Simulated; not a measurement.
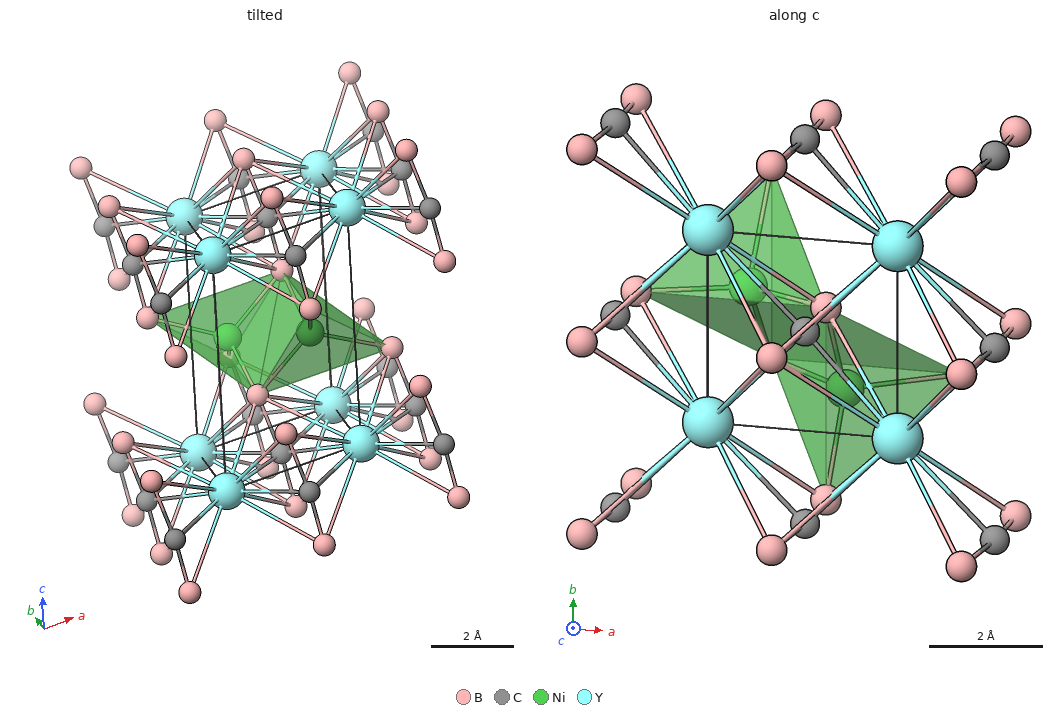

Drawn in the polyhedral manner and seen slightly off an axis and along the c axis. The wireframe shows the unit cell. Some neighbours outside the box are added.

YNi₂B₂C, a = 3.52 Å, b = 3.58 Å, c = 5.81 Å, α = 72.30°, β = 73.82°, γ = 89.61°.

Electronic-structure method: DFT PBE, scalar-relativistic, plane waves, PAW. Parameters: a basis cut at 420 eV, k-points about 0.21 Å⁻¹ apart, Gaussian smearing of 0.05 eV, collinear spins.

What is the band gap, if any?

Answer. A metal: bands cross the Fermi level.

Under what pressure is the structure?

Answer. The computed pressure is -2.6 GPa (stretched: it would shrink). The stress isn't hydrostatic: its largest component is 3.5 GPa in size.

Source of the structure: a structure listed in the Materials Project. The cell was then strained or its atoms displaced on purpose. It was run through an electronic-structure code as a DFT input.

At this level of theory the run's own cell isn't at rest (force components up to 4.2 eV/Å), so its distances can differ from those at equilibrium, the more so the softer the solid.

Time and hardware: the PBE single point behind this (6 atoms in its input) took 2 min (wall time) on 4 threads of Intel Xeon Platinum 8488C (Sapphire Rapids), with a peak memory of 2.7 GiB. The host was shared with other jobs. The program was a development build.
